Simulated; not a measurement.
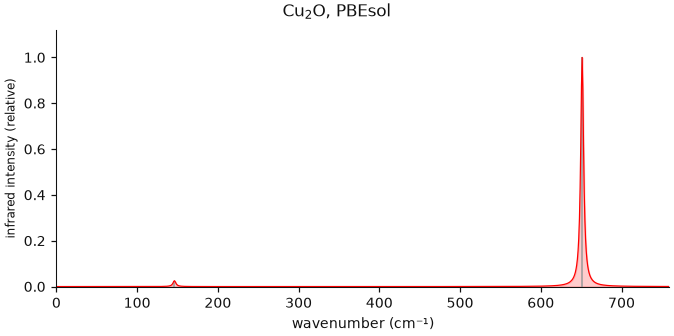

Computed with an electronic-structure code: perturbation theory at the zone centre of a relaxed insulator, optical modes (intensities summed over a level), dielectric tensors and Born charges, a negative frequency is imaginary, spin-unpolarised plane waves. Level: PBEsol.

```csv
setting,value
periodic directions,3
potentials,PAW
wave cutoff,420 eV
k mesh,6×6×6
```

Structure:
```
Cu O
1.0
     4.22269    0.00000    0.00000
     0.00000    4.22269    0.00000
     0.00000    0.00000    4.22269
Cu O
4 2
Direct
  0.25000 0.25000 0.25000
  0.25000 0.75000 0.75000
  0.75000 0.75000 0.25000
  0.75000 0.25000 0.75000
  0.00000 0.00000 0.00000
  0.50000 0.50000 0.50000
```

Caption: Infrared spectrum of the zone-centre phonons for Cu₂O, space group Pn-3m (No. 224). Lines are broadened by Lorentzians of 4.3 cm⁻¹ full width; the spectrum is scaled to its strongest line. These are zero-field (TO) frequencies; inactive modes don't show.

The strongest infrared line is at 651.2 cm⁻¹, and no other reaches 6 % of it.

Keep in mind: response not fully shown to be converged on the k mesh.

Input of the run:
```
crystal:
  lattice:
    - [4.2226854921, 0.0, 0.0]
    - [0.0, 4.2226854921, 0.0]
    - [0.0, 0.0, 4.2226854921]
  atoms:
    - { symbol: Cu, position: [0.25, 0.25, 0.25] }
    - { symbol: Cu, position: [0.25, 0.75, 0.75] }
    - { symbol: Cu, position: [0.75, 0.75, 0.25] }
    - { symbol: Cu, position: [0.75, 0.25, 0.75] }
    - { symbol: O, position: [0.0, 0.0, 0.0] }
    - { symbol: O, position: [0.5, 0.5, 0.5] }
kpoints:
  mp_grid: { grid: [6, 6, 6] }
hamiltonian:
  xc: pbesol
scf:
  occupations: { method: fixed }
phonons:
  method: dfpt
  dielectric: true
  qpoints: [[0, 0, 0]]
  rigid_motions: translations
```

Run as:
```bash
dft run input.yaml --threads 4 --pin off --max-ram 7372MiB --backend cpu --events-out ev --progress --plain --runs-dir out
```

Run time: the PBEsol phonon run behind this took 53 s (wall time) on 4 threads of Arm Neoverse V2, with a peak memory of 1.4 GiB. The host was shared, so the time is rough. The program was a development build.
